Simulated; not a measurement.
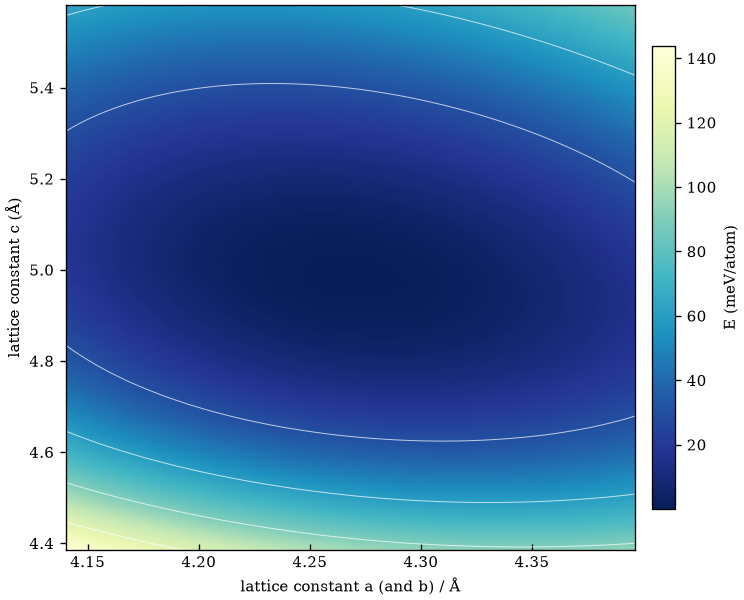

SrAlGeH (P3m1, No. 156; 4 atoms in the cell). The energy is mapped over the lattice constants a and c of the conventional cell. First axis: lattice constant a (and b). Second axis: lattice constant c. Nothing is relaxed (fractional coordinates fixed). Grid: 7 × 7 points. Points are written as (first, second). All energies are given in meV/atom relative to the lowest grid point. Level of theory: DFT PBE, scalar-relativistic, plane waves, PAW. Settings: cutoff 520 eV, k-mesh 9×9×6 in the order of the run's cell vectors, gaussian smearing 0.05 eV, no spin polarisation.

The picture shows a smooth colour map with a few white contour lines. Between grid points the surface is interpolated.

The lowest grid point is at (4.268 Å, 4.983 Å). No other kind of well shows on this grid. The highest grid point, (4.140 Å, 4.385 Å), lies 144 meV/atom above the lowest. Round the minimum the valley is somewhat tilted: raising lattice constant a (and b) shifts the best value of lattice constant c downwards (coupling k₁₂/√(k₁₁k₂₂) about 0.2). The gap on the k-mesh is 0.7 eV at the lowest point and runs from 0.5 to 0.8 eV over the map.

The level of theory is changed to DFT LDA, scalar-relativistic, plane waves, PAW; with it change k-mesh 9×9×8 (before 9×9×6), the cell, relaxed at the new level (first cell vector 4.190 Å, before 4.268 Å); the new grid has 7 × 7 points, laid about the new relaxed structure.

> What does this change do to the map?

The minimum (interpolated where it lies between grid points) moves from (4.268 Å, 4.983 Å) to (4.190 Å, 4.755 Å). The curvature at the minimum changes from about 8.9 to 10 eV/Å² along lattice constant a (and b) and from about 1.7 to 1.9 eV/Å² along lattice constant c (per cell). In the new map: the gap on the k-mesh is 0.5 eV at the lowest point and runs from 0.4 to 0.8 eV over the map.

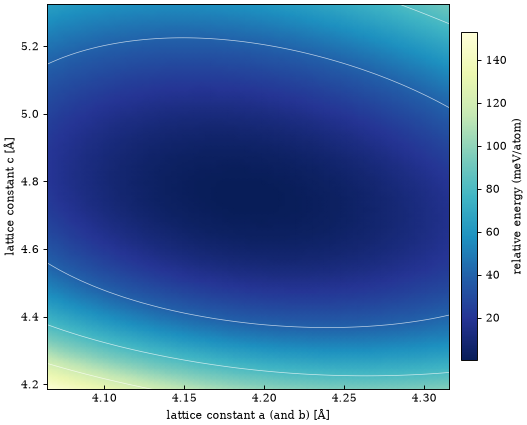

The map after the change, on a colour scale of its own. In the figure: a smooth colour map with a few white contour lines. Between grid points the surface is interpolated.

Of two timed runs behind this (inputs of 4 atoms), the shorter needed 19 min of wall time and the longer 24 min, on one thread of Arm Neoverse N1 or Intel Xeon at 2.5 GHz (Skylake/Cascade Lake). Launch command: `dft run input.yaml --threads 1 --pin off --max-ram 2048MiB --backend cpu --events-out ev --progress --plain --runs-dir out`. The hosts were shared, so the times are rough. The program was a development build.
